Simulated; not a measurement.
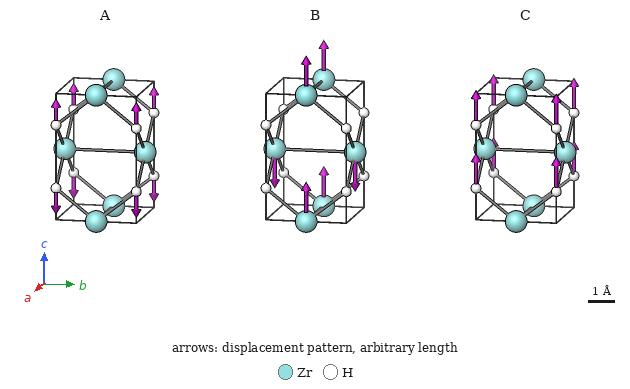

Modes of a crystal of ZrH, space group P4₂/mmc (No. 131), at the zone centre. The purple arrows give the relative displacements of the atoms. A ball-and-stick model of the cell of the calculation, seen slightly off an axis.

Method: DFT PBEsol, scalar-relativistic, plane waves, PAW.

The frequencies depend somewhat on the k-mesh and the smearing.

Question: Which are infrared-active and which Raman-active?

Answer: A is B₁g, Raman-active by symmetry (1347 cm⁻¹). B is B₂u, silent by symmetry (neither infrared- nor Raman-active) (191 cm⁻¹). C is A₂u, infrared-active by symmetry (1252 cm⁻¹). The crystal has a centre of inversion, so no mode is both. In a metal the free carriers screen the infrared response.

A run of the PBEsol phonon calculation behind this took 2.1 min of wall time on one thread of Arm Neoverse V2, with a peak memory of 1.2 GiB. The host was shared, and the program was a development build.
